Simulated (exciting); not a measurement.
System: Si, space group I4/mmm (No. 139), 1 atom in the primitive cell, volume scaled by a factor 0.92.

```cif
data_structure
_symmetry_space_group_name_H-M 'P 1'
_symmetry_Int_Tables_number 1
_cell_length_a 2.5800
_cell_length_b 2.5800
_cell_length_c 2.5800
_cell_angle_alpha 104.343
_cell_angle_beta 104.343
_cell_angle_gamma 120.301
_cell_volume 12.86
loop_
_atom_site_label
_atom_site_type_symbol
_atom_site_fract_x
_atom_site_fract_y
_atom_site_fract_z
_atom_site_occupancy
Si1 Si 0.00000 0.00000 0.00000 1
```

exciting; LDA, all-electron LAPW+lo, shipped species files, valence relativity iora*, collinear spin, ferromagnetic start that ends with little or no moment, no spin-orbit coupling, 13×13×13 k mesh, Methfessel-Paxton smearing of 0.027 eV.

What will the band structure and density of states look like? The path is Γ–X–M–Γ–Z–P–N–Z1–M|X–P.

A metal: 3 bands cross the Fermi level along this path. Bands cross the Fermi level on Γ–X, X–M, M–Γ, Γ–Z, Z–P, P–N, N–Z1 and X–P, and not on Z1–M. The density of states at the Fermi level is about 0.38 per eV and cell (mean within 0.25 eV).

This isn't the form of Si at room conditions, which is diamond. Bands are joined in order of energy, so crossings between the computed points show as kinks or gaps. In reduced coordinates of the cell that was run, X is (0, 0, 0.5), M is (−0.5, 0.5, 0.5), Z is (0.415, 0.415, −0.415), P is (0.25, 0.25, 0.25), N is (0, 0.5, 0) and Z1 is (−0.415, 0.585, 0.415).

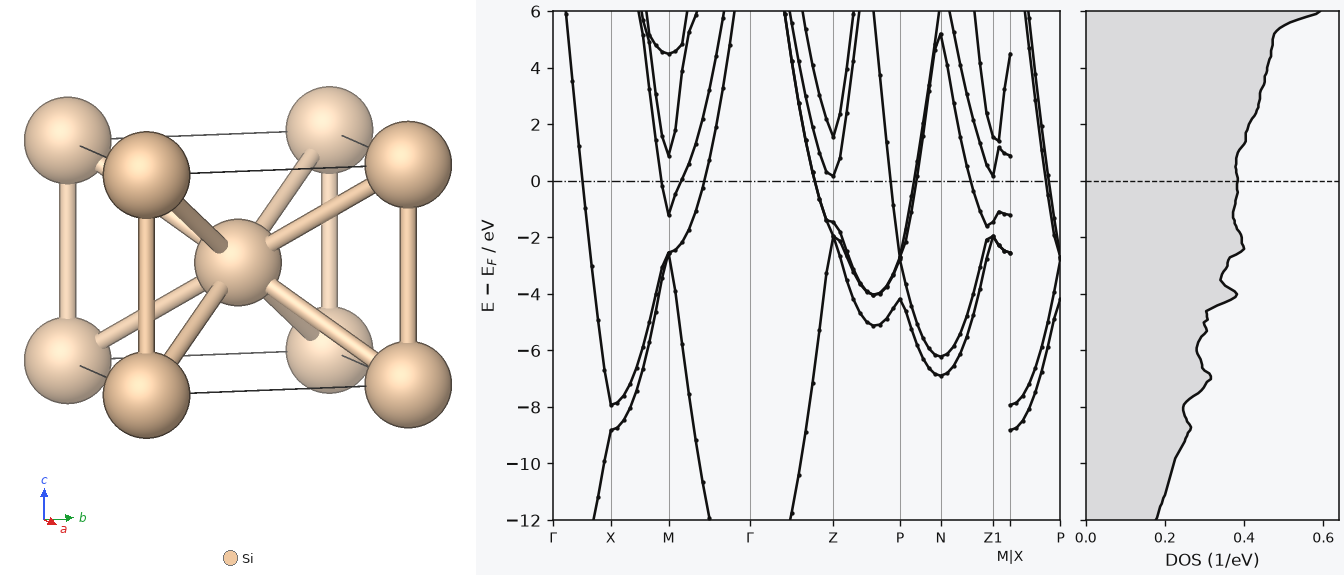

Band structure and density of states, beside the structure. Energies are counted from the Fermi level.

The LDA band structure behind this took 2.6 min of wall time on one thread of Intel Xeon Platinum 8259CL (Skylake/Cascade Lake). The command was `OMP_NUM_THREADS=1 exciting_smp`. The host was shared with other jobs.
